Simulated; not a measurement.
Al$_{2}$O$_{3}$

The calculation's input:

```
crystal:
  lattice:
    - [1.500843248, 0.8665122532, 5.76671378]
    - [-1.500843248, 0.8665122532, 5.76671378]
    - [0.0, -1.7330245065, 5.76671378]
  atoms:
    - { symbol: Al, position: [0.80706128, 0.80706128, 0.80706128] }
    - { symbol: Al, position: [0.30673961, 0.30673961, 0.30673961] }
    - { symbol: O, position: [0.97182741, 0.97182741, 0.97182741] }
    - { symbol: O, position: [0.41787587, 0.41787587, 0.41787587] }
    - { symbol: O, position: [0.19349481, 0.19349481, 0.19349481] }
basis:
  ecutwfc: 520.0
kpoints:
  mp_grid: { grid: [9, 9, 9] }
hamiltonian:
  xc: pbesol
scf:
  occupations: { method: gaussian, width: 0.02 }
output:
  forces: true
  stress: true
  eigenvalues: true
  write_density: true
  write_potential: true
  elf: true
  volumetric_format: npy
relax:
  adjacent_minimum: "off"
  f_tol: 0.005
  max_steps: 80
  cell: { stress_tol: 0.05 }
```

Run with:

```sh
dft run input.yaml --threads 1 --pin off --max-ram 2048MiB --backend cpu --events-out ev --progress --plain --runs-dir out
```

Below, planes, directions and counts refer to the conventional cell (a = 3.02 Å, b = 3.02 Å, c = 17.32 Å, α = 90.00°, β = 90.00°, γ = 120.00°).

The fields are those of the relaxed geometry.

Space group R3m; a cell that goes back to a database of computed crystals (as listed there, or changed since), not necessarily the ambient phase.

These are results of an electronic-structure code, DFT PBEsol, scalar-relativistic, plane waves, PAW, not measurements.

The density is the valence pseudo-density of a PAW calculation; it isn't the true density close to the nuclei.

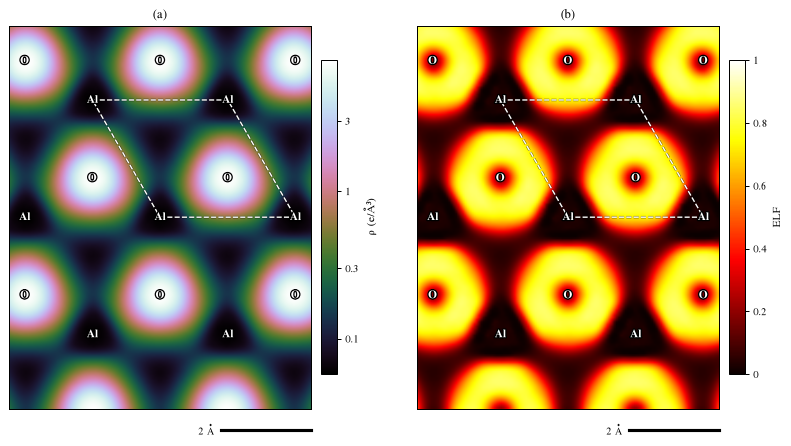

Figure 1. (a) valence charge density (pseudo); (b) electron localisation function on the (001) plane of the conventional cell.

**Describe what can be read from this map.**

- The section cuts through Al and O sites.
- Al–O (1.74 Å): ρ is about 0.79 e/Å³ halfway; the ELF peaks at about 0.85 in the valence shell of O, 0.7 Å from its nucleus, and is about 0.80 at the midpoint.
- Between the atoms the lowest density in this plane is 0.07 e/Å³.

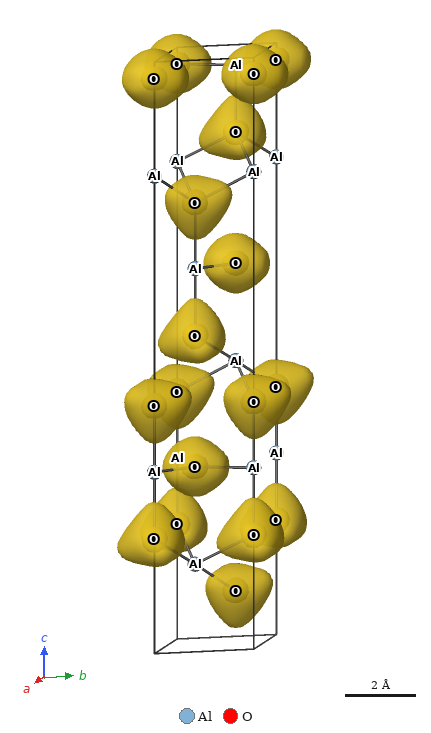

Figure 2. Isosurface of the ELF at 0.7 (yellow), seen slightly off an axis. Core shells and regions of very low density are left out. Sticks mark near contacts.

**What do the ELF domains correspond to?**

The surface consists of nine regions on O in which the atom's valence shell and bonds are merged, counted in one cell of 15 atoms. Regions shared between cells count once.


 Al–O (1.93 Å): the ELF peaks at about 0.85 in the valence shell of O, 0.7 Å from its nucleus, and is about 0.80 at the midpoint.

**Does the calculation make it a metal, or give it a gap?**

It is gapped, with a Kohn–Sham gap of 4.1 eV at the computed k-points (the band edges may lie off the mesh, which would make the gap smaller).

Run time: the PBEsol cell relaxation behind this (5 atoms in its input) needed 31 s of wall time on one thread of Intel Xeon 6975P-C (Granite Rapids), with a peak memory of 0.44 GiB. The host was shared, and the program was a development build.
